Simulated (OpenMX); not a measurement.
# A series of single points on ZrN

System: ZrN (Fm-3m, 2 atoms in the cell).
Method: Kohn-Sham DFT of a periodic cell, PBE, OpenMX 2013 PBE set, no spin polarisation (OpenMX 3.8.5).

The 7 runs differ only in the geometry, by an even scaling of the cell at fixed fractional positions. The structure derives from an entry of the Crystallography Open Database.

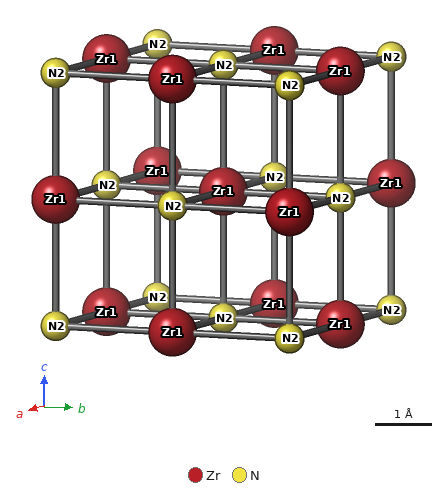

Figure 1. The structure of run 4 (ball-and-stick view of the cell 4 times as large as that of the calculation, set on its symmetry axes, seen slightly off an axis; atoms are numbered from 1 in the order of the input). An atom can appear more than once, as a periodic image.

**Input of run 4**
```
System.CurrrentDirectory             ./
System.Name                          ZrN
DATA.PATH                            ./DFT_DATA13
level.of.stdout                      1
level.of.fileout                     0
Species.Number                       2
<Definition.of.Atomic.Species
  Zr  Zr7.0-s3p2d2           Zr_PBE13
  N   N6.0-s2p2d1            N_PBE13
Definition.of.Atomic.Species>

Atoms.Number                         2
Atoms.SpeciesAndCoordinates.Unit     FRAC
<Atoms.SpeciesAndCoordinates
    1  Zr    0.5000000000    0.5000000000    0.5000000000   6.000  6.000
    2  N     0.0000000000    0.0000000000    0.0000000000   2.500  2.500
Atoms.SpeciesAndCoordinates>

Atoms.UnitVectors.Unit               Ang
<Atoms.UnitVectors
     0.0000000000    2.3000000000    2.3000000000
     2.3000000000    0.0000000000    2.3000000000
     2.3000000000    2.3000000000    0.0000000000
Atoms.UnitVectors>

scf.XcType                           GGA-PBE
scf.SpinPolarization                 off
scf.ElectronicTemperature            580.226
scf.energycutoff                     400.0
scf.maxIter                          100
scf.EigenvalueSolver                 band
scf.Kgrid                            11 11 11
scf.Mixing.Type                      rmm-diisk
scf.Init.Mixing.Weight               0.05
scf.Min.Mixing.Weight                0.001
scf.Max.Mixing.Weight                0.3
scf.Mixing.History                   25
scf.Mixing.StartPulay                8
scf.criterion                        1.0e-8
scf.stress.tensor                    on
MD.Type                              nomd
```

Command:
```bash
openmx ZrN.dat -nt 1 > ZrN.std
```

Run 3 has the same physical settings and fractional positions; its lattice vectors (Å) are:
```
   0.000000    2.284563    2.284563
   2.284563    0.000000    2.284563
   2.284563    2.284563    0.000000
```

**Results, with one run withheld**

| run | volume per atom (Å³) | free energy per atom, from the lowest run given (meV) |
| --- | --- | --- |
| 1 | 11.437 | 53.19 |
| 2 | 11.680 | 26.52 |
| 3 | 11.924 | ? |
| 4 | 12.167 | 0.90 |
| 5 | 12.410 | 0.00 |
| 6 | 12.654 | 6.07 |
| 7 | 12.897 | 18.71 |

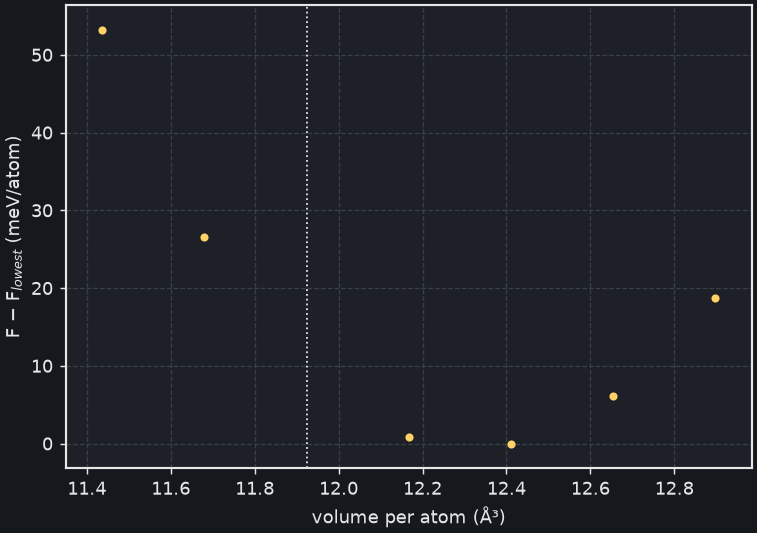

Figure 2. Free energy per atom of the runs given; the dotted line marks run 3.

Estimate the energy of run 3 from the others.

A cubic polynomial in V^(−2/3) (the Birch–Murnaghan form), fitted to the 6 runs given, misses them by at most 0.10 meV per atom. With x = V^(−2/3) − 0.18881 Å⁻², it reads F = 0.44694 + 1549.5 x + 5.9686e+05 x² + 52667 x³ (meV per atom). At run 3 it gives 9.40 meV per atom, and the run itself gives 9.28. The fit has its minimum at 12.316 Å³ per atom, where V d²F/dV² gives 243 GPa: the bulk modulus at this level, since symmetry fixes the shape and the positions.

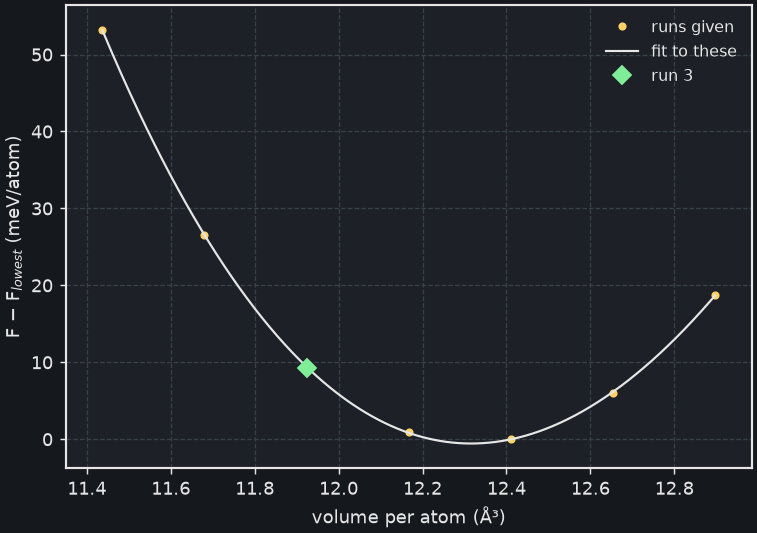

Figure 3. The fit and the withheld run.

**Some lines of the output (run 3)**
```
[...]
  Cell_Volume =    160.929657408245 (Bohr^3)
        Total energy (Hartree) at MD = 1
   kloop=0
   kloop=1
   kloop=665
```

Notes: The cell holds an odd number of electrons but the run has no spin polarisation. With a small basis of atomic orbitals these values can differ much from converged plane-wave results.

Time and hardware: 7 timed runs behind this (PBE single point; inputs of 2 atoms) took 91 s to 2.1 min of wall time each (median 1.9 min), on one thread of AMD EPYC 7R43 (Zen 3). The hosts were shared with other jobs.
